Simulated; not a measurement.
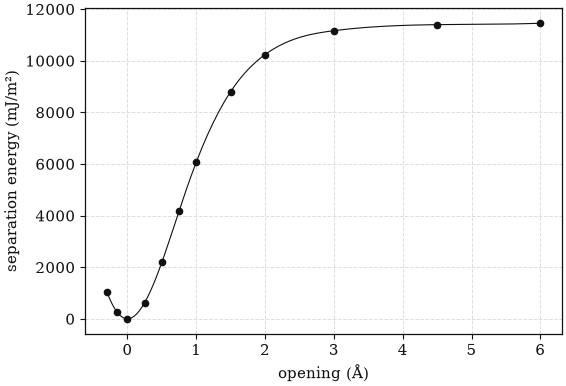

The plot gives the computed separation energy against opening for Al₃GaN₄, space group P-43m (No. 215).

Starting cell:
```
CELL_PARAMETERS angstrom
0.00000 -4.40699 0.00000
0.00000 0.00000 -4.40699
8.81399 0.00000 0.00000
ATOMIC_POSITIONS crystal
Al 0.50000 0.00000 0.06120
Al 0.50000 0.00000 0.56120
Al 0.00000 0.50000 0.06120
Al 0.00000 0.50000 0.56120
Al 0.50000 0.50000 0.31120
Al 0.50000 0.50000 0.81120
Ga 0.00000 0.00000 0.31120
Ga 0.00000 0.00000 0.81120
N 0.25529 0.74471 0.18355
N 0.25529 0.74471 0.68355
N 0.74471 0.25529 0.18355
N 0.74471 0.25529 0.68355
N 0.25529 0.25529 0.93885
N 0.25529 0.25529 0.43885
N 0.74471 0.74471 0.93885
N 0.74471 0.74471 0.43885
```

Calculation: rigid opening of a crystal across a plane by lengthening cell vector c along the normal, one cut a cell, unrelaxed, by plane-wave density functional theory with PAW datasets, free energies less that of the undisturbed cell; scalar-relativistic. Level: PBEsol, no spin polarisation.

- wave cutoff: 420 eV
- k mesh: 5×5×3
- occupations: Gaussian
- smearing width: 0.05 eV
- k shift: (0, 0, 0) (mesh steps)
- start: relaxed
- height of the cut: 0 (fraction of cell vector c)

**What work of separation does the curve reach?**

The energy levels off at about 11500 mJ/m², the work of separating the two rigid halves, or 5730 mJ/m² for each new face on average.

**Is the given structure stable along this path?**

Yes: the energy rises on both sides of the starting structure, which is therefore a minimum along this path.

**What does the calculation give for the greatest sampled traction?**

80.1 GPa.

**What does the calculation give for the opening at greatest traction?**

0.75 Å.

Note: gap closes along the scan on a mesh chosen for the insulator; no spin polarisation, a magnetic state may lie lower; odd k mesh can miss points on the zone edge.

Timing: 12 of the runs behind this (PBEsol single point; inputs of 16 atoms) took 8.9 to 28 s of wall time each (median 14 s), on 2 threads of Intel Xeon Platinum 8259CL (Skylake/Cascade Lake). Launch command: `dft run input.yaml --threads 2 --pin off --max-ram 5120MiB --backend cpu --events-out ev --progress --plain --runs-dir out`. The hosts were shared, so the times are rough. The program was a development build.
